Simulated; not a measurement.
**Band-structure calculation, with input and output: LuVO₄ (part 1 of 2)**

LuVO₄ (I4₁/amd, 12 atoms in the cell), computed with DFT PBEsol, spin-orbit coupling, plane waves, PAW.

The structure derives from an entry of the Crystallography Open Database. Figures and captions count atoms from 1; the log counts them from 0 in places.

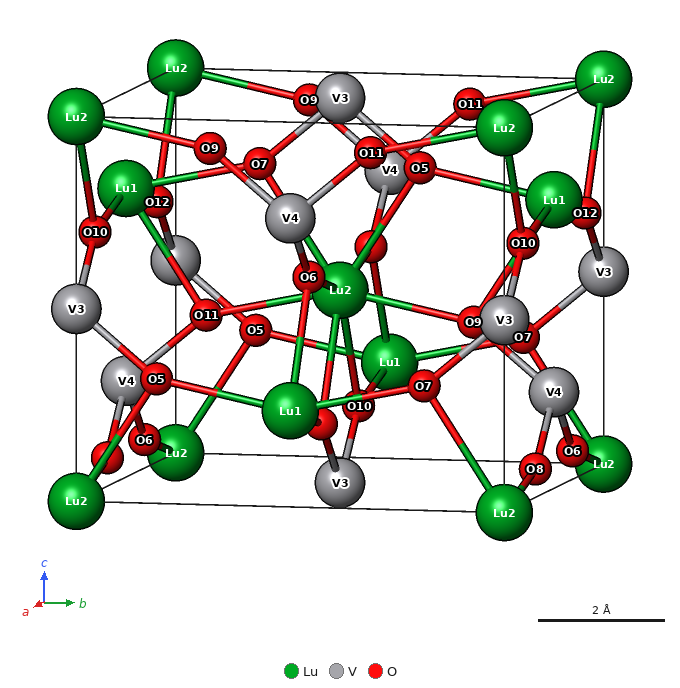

The structure (ball-and-stick view of the cell 2 times as large as that of the calculation, set on its symmetry axes, seen slightly off an axis; atoms are numbered from 1 in the order of the input). An atom can appear more than once, as a periodic image.

The input:
```yaml
crystal:
  lattice:
    - [-3.5029175073, 3.5029175073, 3.0881146476]
    - [3.5029175073, -3.5029175073, 3.0881146476]
    - [3.5029175073, 3.5029175073, -3.0881146476]
  atoms:
    - { symbol: Lu, position: [0.75, 0.25, 0.5] }
    - { symbol: Lu, position: [0.0, 0.0, 0.0] }
    - { symbol: V, position: [0.5, 0.5, 0.0] }
    - { symbol: V, position: [0.25, 0.75, 0.5] }
    - { symbol: O, position: [0.5111369628, 0.3237313714, 0.1874055914] }
    - { symbol: O, position: [0.0737313714, 0.3863257799, 0.3125944086] }
    - { symbol: O, position: [0.1363257799, 0.3237313714, 0.8125944086] }
    - { symbol: O, position: [0.0737313714, 0.7611369628, 0.6874055914] }
    - { symbol: O, position: [0.2388630372, 0.9262686286, 0.3125944086] }
    - { symbol: O, position: [0.6762686286, 0.4888630372, 0.8125944086] }
    - { symbol: O, position: [0.6136742201, 0.9262686286, 0.6874055914] }
    - { symbol: O, position: [0.6762686286, 0.8636742201, 0.1874055914] }
basis:
  ecutwfc: 420
kpoints:
  mp_grid: { grid: [6, 6, 6] }
  band_path:
    path:
      - [[0.0, 0.0, 0.0], [0.0, 0.0, 0.5], [-0.5, 0.5, 0.5], [0.0, 0.0, 0.0], [0.44429741, 0.44429741, -0.44429741]]
      - [[-0.44429741, 0.55570259, 0.44429741], [-0.5, 0.5, 0.5]]
      - [[0.0, 0.0, 0.5], [0.25, 0.25, 0.25], [0.0, 0.5, 0.0], [0.0, 0.0, 0.0]]
    npoints: 10
hamiltonian:
  xc: pbesol
scf:
  occupations: { method: gaussian, width: 0.02 }
output:
  forces: true
  stress: true
  eigenvalues: true
  populations: true
  dos: { projected: true, de: 0.02 }
  bader: false
  write_density: true
  write_potential: true
  elf: true
  volumetric_format: npy
magnetization:
  noncollinear: true
  spin_orbit: true
```

Machine: 4 threads of AMD EPYC (Zen 5), 128 GiB of memory available, shared host.

Launched with:
```bash
dft run input.yaml --threads 4 --pin off --max-ram 10240MiB --backend cpu --events-out ev --progress --plain --runs-dir out
```

What the program printed:
```
Lu: projections on atomic orbitals take those of the free atom [Kr 4d10] 4f14 5s2 5p6 5d1 6s2, of charge +0.00 (hamiltonian.pseudopotentials.projection_atoms); the dataset's partial waves leave at most 6.8e-7 of an orbital's norm unspanned inside its sphere
Engine: dft, x86_64-unknown-linux-gnu
Pseudopotentials: kind: paw_fr
Pseudopotential: Lu, paw_fr, valence charge 25, recommended cutoff 420 eV (normal), Lu.paw#standard-fr
Pseudopotential: V, paw_fr, valence charge 13, recommended cutoff 420 eV (normal), V.paw#standard-fr
Pseudopotential: O, paw_fr, valence charge 6, recommended cutoff 420 eV (normal), O.paw#standard-fr
Functional definition: PBEsol
  exchange = pbesol_x
  correlation = pbesol_c
non-collinear run that drives no moment, with spin-orbit: no starting moment large enough to seed its density (crystal.atoms[].spin), no starting occupations that ask for one, no magnetisation constraint and no magnetic field, so the semilocal B_xc is pinned to zero
Crystal: 12 atoms, lattice volume = 151.570 Å³
Basis set: ecut = 420 eV, 3015 PW (Γ), exchange–correlation on 80×80×80 points (8 copies of the dense FFT grid, shifted against one another)
Bands: 150, of which v1, the nominal top of the filled ones, is band 124 counted from 1 (123 counted from 0)
Symmetry: 16 space group operations + 16 with time reversal
Magnetic group: BNS 141.552 (UNI 1212), of the structure as read, at distance tolerance 5.3e-5 Å
k-points: 30 of 216
Projection manifold: j_resolved (fully-relativistic pseudo-atomic orbitals)
Non-local potential: Lu, projectors of the file, l = 0: 3, l = 1: 4, l = 2: 4, l = 3: 6
Non-local potential: V, projectors of the file, l = 0: 3, l = 1: 4, l = 2: 6, l = 3: 2
Non-local potential: O, projectors of the file, l = 0: 2, l = 1: 4, l = 2: 2
PAW form: soft (Blöchl's): semilocal exchange-correlation on the pseudo side does not see the compensation charge
PAW frozen core: Lu, regenerated for the run's functional, and the local potential with it (the file was generated under x = pbe(κ = 0.804, μ = 0.2195149727645171), c = pbe(β = 0.06672455060314922))
PAW frozen core: V, regenerated for the run's functional, and the local potential with it (the file was generated under x = pbe(κ = 0.804, μ = 0.2195149727645171), c = pbe(β = 0.06672455060314922))
PAW frozen core: O, regenerated for the run's functional, and the local potential with it (the file was generated under x = pbe(κ = 0.804, μ = 0.2195149727645171), c = pbe(β = 0.06672455060314922))
PAW one-centre angular grid: Lu, 590 points (default); XC on 64 Gauss nodes
PAW one-centre angular grid: V, 590 points (default); XC on 64 Gauss nodes
PAW one-centre angular grid: O, 110 points (default); XC on 64 Gauss nodes
Initial density: superposition of atomic densities (chi_scale 0.1, normalization cell, long waves kept (reshape's long-wave potential 0.02 eV rms))
Initial wavefunctions: pseudopotential atomic-orbital guess
Functional: x = pbesol(κ = 0.804, μ = 0.12345679012345678), c = pbesol(β = 0.046)
SCF iter   1: F=—  HF=-39535.864148 eV  |F-HF|=—  |Δ(HF+E_count)|=         —  Δρ=9.49e-2  dr2=1.72e1  dr2_m=0.00e0 (ungated)  ethr=3.10e-3  |M|=0.00e0 ∫|m|=0.00e0 μB  |m|>n=0.0e0 m-floor=0.0e0 τ_xc=0.0e0  β_m=0.30  ⟨swp⟩=5.7  Hψ=11798  notcnv=0  defer=92
preconditioner: auto → Resta (q_TF=auto, 2.639 Å⁻¹)  ε∞=6.2  [insulator: Δε(μ)=2.704 eV  Ē_g=13.174 eV  σ=0.020 eV  W_gap=1.00  n_scr=46 (ndim 8)  ℏωp=30.2 eV  f_vac=0.003  D(μ)=0.00/eV (n_scr^D=0)  ε∞_Penn≈6.2]
spin=Noncollinear: Resta preconditioning applied to the charge; magnetization (m_x, m_y, m_z) channels mix plain (no charge-response kernel on spin).
SCF iter   2: F=—  HF=-39532.596630 eV  |F-HF|=—  |Δ(HF+E_count)|=    3.27e0  Δρ=5.82e-2  dr2=6.68e0  dr2_m=0.00e0 (ungated)  ethr=3.10e-3  |M|=0.00e0 ∫|m|=0.00e0 μB  |m|>n=0.0e0 m-floor=0.0e0 τ_xc=0.0e0  β_m=0.45  ⟨swp⟩=3.0  Hψ=4628  notcnv=0  defer=550
SCF iter   3: F=—  HF=-39530.540174 eV  |F-HF|=—  |Δ(HF+E_count)|=    2.06e0  Δρ=3.08e-2  dr2=2.25e0  dr2_m=0.00e0 (ungated)  ethr=3.10e-3  |M|=0.00e0 ∫|m|=0.00e0 μB  |m|>n=0.0e0 m-floor=0.0e0 τ_xc=0.0e0  β_m=0.46  ⟨swp⟩=2.4  Hψ=3813  notcnv=0  defer=544
SCF iter   4: F=—  HF=-39529.935745 eV  |F-HF|=—  |Δ(HF+E_count)|=   6.04e-1  Δρ=1.31e-2  dr2=3.02e-1  dr2_m=0.00e0 (ungated)  ethr=1.81e-3  |M|=0.00e0 ∫|m|=0.00e0 μB  |m|>n=0.0e0 m-floor=0.0e0 τ_xc=0.0e0  β_m=0.63  ⟨swp⟩=3.0  Hψ=4653  notcnv=0  defer=542
SCF iter   5: F=—  HF=-39529.989928 eV  |F-HF|=—  |Δ(HF+E_count)|=   5.42e-2  Δρ=1.14e-2  dr2=2.12e-1  dr2_m=0.00e0 (ungated)  ethr=2.44e-4  |M|=0.00e0 ∫|m|=0.00e0 μB  |m|>n=0.0e0 m-floor=0.0e0 τ_xc=0.0e0  β_m=0.73  ⟨swp⟩=4.0  Hψ=5126  notcnv=0  defer=540
SCF iter   6: F=—  HF=-39530.004952 eV  |F-HF|=—  |Δ(HF+E_count)|=   1.50e-2  Δρ=3.27e-3  dr2=2.44e-2  dr2_m=0.00e0 (ungated)  ethr=1.71e-4  |M|=0.00e0 ∫|m|=0.00e0 μB  |m|>n=0.0e0 m-floor=0.0e0 τ_xc=0.0e0  β_m=0.65  ⟨swp⟩=4.0  Hψ=3940  notcnv=0  defer=540
SCF iter   7: F=—  HF=-39529.990545 eV  |F-HF|=—  |Δ(HF+E_count)|=   1.44e-2  Δρ=9.95e-4  dr2=1.89e-3  dr2_m=0.00e0 (ungated)  ethr=1.97e-5  |M|=0.00e0 ∫|m|=0.00e0 μB  |m|>n=0.0e0 m-floor=0.0e0 τ_xc=0.0e0  β_m=0.83  ⟨swp⟩=3.6  Hψ=5140  notcnv=0  defer=540
SCF iter   8: F=—  HF=-39529.993633 eV  |F-HF|=—  |Δ(HF+E_count)|=   3.09e-3  Δρ=4.55e-4  dr2=3.09e-4  dr2_m=0.00e0 (ungated)  ethr=1.52e-6  |M|=0.00e0 ∫|m|=0.00e0 μB  |m|>n=0.0e0 m-floor=0.0e0 τ_xc=0.0e0  β_m=0.91  ⟨swp⟩=2.5  Hψ=4498  notcnv=0  defer=540
SCF iter   9: F=—  HF=-39529.993842 eV  |F-HF|=—  |Δ(HF+E_count)|=   2.09e-4  Δρ=1.63e-4  dr2=3.81e-5  dr2_m=0.00e0 (ungated)  ethr=2.50e-7  |M|=0.00e0 ∫|m|=0.00e0 μB  |m|>n=0.0e0 m-floor=0.0e0 τ_xc=0.0e0  β_m=0.95  ⟨swp⟩=2.1  Hψ=3628  notcnv=0  defer=540
SCF iter  10: F=—  HF=-39529.994071 eV  |F-HF|=—  |Δ(HF+E_count)|=   2.29e-4  Δρ=3.40e-5  dr2=1.94e-6  dr2_m=0.00e0 (ungated)  ethr=3.07e-8  |M|=0.00e0 ∫|m|=0.00e0 μB  |m|>n=0.0e0 m-floor=0.0e0 τ_xc=0.0e0  β_m=0.97  ⟨swp⟩=2.0  Hψ=3409  notcnv=0  defer=540
SCF iter  11: F=—  HF=-39529.994072 eV  |F-HF|=—  |Δ(HF+E_count)|=   1.32e-6  Δρ=9.45e-6  dr2=1.10e-7  dr2_m=0.00e0 (ungated)  ethr=1.57e-9  |M|=0.00e0 ∫|m|=0.00e0 μB  |m|>n=0.0e0 m-floor=0.0e0 τ_xc=0.0e0  β_m=0.95  ⟨swp⟩=2.8  Hψ=4533  notcnv=0  defer=540
SCF iter  12: F=-39529.994072 eV  HF=-39529.994072 eV  |F-HF|=5.22e-9  |Δ(HF+E_count)|=   2.38e-8  Δρ=3.89e-6  dr2=2.54e-8  dr2_m=0.00e0 (ungated)  ethr=8.06e-11  |M|=0.00e0 ∫|m|=0.00e0 μB  |m|>n=0.0e0 m-floor=0.0e0 τ_xc=0.0e0  ⟨swp⟩=22.8  Hψ=28183  notcnv=0
SCF 1 converged in 12 iterations: F = -39529.994072 eV  dr2 = 2.54e-8
  greatest PAW one-centre occupation: 1.000 electrons in one spin orbital (limit 2), on the V atom at site 3 (counted from 0), in its partial waves of l = 0
```

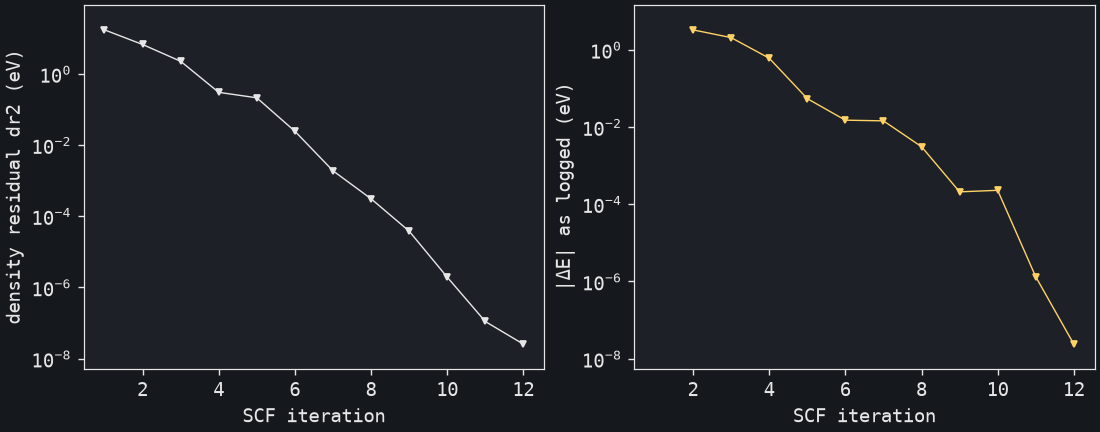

Convergence of the self-consistent field: density residual dr2 and size of the energy change against the SCF iteration. The residual falls at every step.

```
NSCF: frozen V_eff on 83 k-points
SCF converged after 12 iterations
Magnetization: |M| = 0.0000 μB,  M = (+0.0000, +0.0000, +0.0000) μB
Absolute magnetization: 0.0000 μB (∫|m|)
  site 0: m = (+0.0000, +0.0000, +0.0000) μB, |m| = 0.0000 μB  (R = 0.92 Å)
  site 1: m = (+0.0000, +0.0000, +0.0000) μB, |m| = 0.0000 μB  (R = 0.92 Å)
  site 2: m = (+0.0000, +0.0000, +0.0000) μB, |m| = 0.0000 μB  (R = 0.70 Å)
  site 3: m = (+0.0000, +0.0000, +0.0000) μB, |m| = 0.0000 μB  (R = 0.70 Å)
  site 4: m = (+0.0000, +0.0000, +0.0000) μB, |m| = 0.0000 μB  (R = 0.70 Å)
  site 5: m = (+0.0000, +0.0000, +0.0000) μB, |m| = 0.0000 μB  (R = 0.70 Å)
  site 6: m = (+0.0000, +0.0000, +0.0000) μB, |m| = 0.0000 μB  (R = 0.70 Å)
  site 7: m = (+0.0000, +0.0000, +0.0000) μB, |m| = 0.0000 μB  (R = 0.70 Å)
  site 8: m = (+0.0000, +0.0000, +0.0000) μB, |m| = 0.0000 μB  (R = 0.70 Å)
  site 9: m = (+0.0000, +0.0000, +0.0000) μB, |m| = 0.0000 μB  (R = 0.70 Å)
  site 10: m = (+0.0000, +0.0000, +0.0000) μB, |m| = 0.0000 μB  (R = 0.70 Å)
  site 11: m = (+0.0000, +0.0000, +0.0000) μB, |m| = 0.0000 μB  (R = 0.70 Å)
Free energy (F): -39529.994072 eV
Harris-Foulkes:  -39529.994072 eV  (|F-HF|=5.22e-9)
Internal energy: -39529.994072 eV  (E = F + TS)
E sigma→0 (E₀):  -39529.994072 eV
Fermi energy:    9.388171 eV
--- Per-component energies (eV) ---
  E_band       = -625.011155
  E_kinetic    = 2910.040181
  E_local      = -20022.443579  (includes V_loc(G=0)·N_el)
  E_nonlocal   = 1449.849774
  E_hartree    = 8299.976554
  E_xc         = -1274.901300
  E_vxc        = -1592.859551  (∫ρ·V_xc dr)
  E_paw        = -17929.023352  (= ΣΔE_a)
  E_vpaw       = 30.430942  (= ΣTr[D̂ρ^β])
  E_aug_tail   = 0.020507  (compensation charges beyond the density's cutoff)
  E_ewald      = -12966.489565
  E_core_change = 2.976708  (= ΣΔE_core)
  E_smearing   = -0.000000  (= −TS)
  E_closure    = -0.000000  (closes the sum)
  Σ components = -39529.994072   (vs F -39529.994072, Δ=0.00e0)
--- Forces (eV/Å), atoms counted from 1 ---
  atom   1  Lu     0.00000000     0.00000000    -0.00000000
  atom   2  Lu    -0.00000000     0.00000000     0.00000000
  atom   3  V      0.00000000     0.00000000     0.00000000
  atom   4  V     -0.00000000    -0.00000000    -0.00000000
  atom   5  O     -0.00000000     0.01446280    -0.01163283
  atom   6  O     -0.01446280    -0.00000000    -0.01163283
  atom   7  O     -0.00000000    -0.01446280    -0.01163283
  atom   8  O      0.01446280     0.00000000    -0.01163283
  atom   9  O      0.00000000    -0.01446280     0.01163283
  atom  10  O     -0.01446280     0.00000000     0.01163283
  atom  11  O     -0.00000000     0.01446280     0.01163283
  atom  12  O      0.01446280     0.00000000     0.01163283
  max |Σ_I F_I| component: 6.94e-18 eV/Å
--- Stress (GPa, compression-positive) ---
       -0.117202       0.000000       0.000000
        0.000000      -0.117202       0.000000
        0.000000       0.000000      -0.125492
  P = ⅓ Tr σ = -0.1200 GPa (-1.200 kbar)
--- Band table (eV; the first three rows and the last of 30) ---
  k-point 0: bands = ["-55.3654", "-55.3654", "-55.3646", "-55.3646", "-44.9421", "-44.9421", "-44.9355", "-44.9355", "-30.0217", "-30.0217", "-30.0185", "-30.0185", "-29.2512", "-29.2512", "-29.2482", "-29.2482", "-29.1239", "-29.1239", "-29.1171", "-29.1171", "-20.7721", "-20.7721", "-20.7184", "-20.7184", "-14.2341", "-14.2341", "-14.1002", "-14.1002", "-14.0429", "-14.0429", "-13.9225", "-13.9225", "-9.0690", "-9.0690", "-8.1549", "-8.1549", "-7.9429", "-7.9429", "-7.9021", "-7.9021", "-7.8095", "-7.8095", "-7.8014", "-7.8014", "-7.6745", "-7.6745", "-7.5782", "-7.5782", "3.2382", "3.2382", "3.9045", "3.9045", "4.1412", "4.1412", "4.1466", "4.1466", "4.3919", "4.3919", "4.4147", "4.4147", "4.6981", "4.6981", "4.7951", "4.7951", "4.9004", "4.9004", "5.0406", "5.0406", "5.0822", "5.0822", "5.2022", "5.2022", "5.3507", "5.3507", "5.4967", "5.4967", "5.4984", "5.4984", "5.5508", "5.5508", "5.6591", "5.6591", "5.7156", "5.7156", "5.7735", "5.7735", "6.1271", "6.1271", "6.1523", "6.1523", "6.2976", "6.2976", "6.4061", "6.4061", "6.5323", "6.5323", "6.8293", "6.8293", "6.9233", "6.9233", "6.9550", "6.9550", "7.0241", "7.0241", "7.0374", "7.0374", "7.1402", "7.1402", "7.1667", "7.1667", "7.2699", "7.2699", "7.5929", "7.5929", "7.6781", "7.6781", "7.7376", "7.7376", "7.7420", "7.7420", "7.7769", "7.7769", "7.9313", "7.9313", "10.8450", "10.8450", "11.4363", "11.4363", "11.8346", "11.8346", "11.8347", "11.8347", "12.1772", "12.1772", "13.3412", "13.3412", "13.3870", "13.3870", "13.3958", "13.3958", "13.9318", "13.9318", "13.9437", "13.9437", "14.1026", "14.1026", "15.6569", "15.6569", "15.7869", "15.7869"]
```

Run time: the PBEsol single point with spin-orbit coupling behind this (12 atoms in its input) needed 75 s of wall time on 4 threads of AMD EPYC 9R45 (Zen 5). The machine was shared, so the time is rough. The program was a development build.
